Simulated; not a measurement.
```xyz
4
Lattice="3.8645 0.0000 0.0000 -1.9322 3.3468 0.0000 0.0000 0.0000 6.4384" Properties=species:S:1:pos:R:3 pbc="T T T"
Zn    0.0000    2.2312    6.1920
Zn    1.9323    1.1156    2.9728
Se    0.0000    2.2312    2.7253
Se    1.9323    1.1156    5.9445
```

Space group P6₃mc; changed on purpose from its base cell (functional r2SCAN, strained and moved within the space group); not relaxed (largest force 0.8 eV/Å); computed pressure about 13 GPa in this cell.

The calculation used DFT r2SCAN, scalar-relativistic, plane waves, PAW.

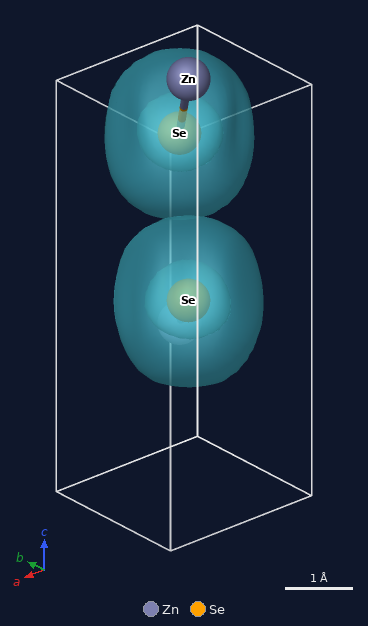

ZnSe. Isosurface of the electron localisation function at 0.7 (cyan), seen at an oblique angle. Core shells and regions of very low density are left out. Sticks mark near contacts.

**Describe the localisation domains.**

The surface consists of two regions wrapped around Se (the valence shell of each), counted in one cell of 4 atoms. Regions shared between cells count once. Profiles from the grid: Zn–Se (2.24 Å): the ELF is about 0.60 at the midpoint.

**Metal or insulator at this level of theory?**

It is gapped, with a Kohn–Sham gap of 2.6 eV at the computed k-points, an upper bound to the gap of this method.

The r2SCAN single point behind this (4 atoms in its input) took 43 s (wall time) on one thread (processor not recorded). Launch command: `dft run input.yaml --threads 1 --pin off --max-ram 1331MiB --backend cpu --events-out ev --progress --plain --runs-dir out`. The program was a development build.
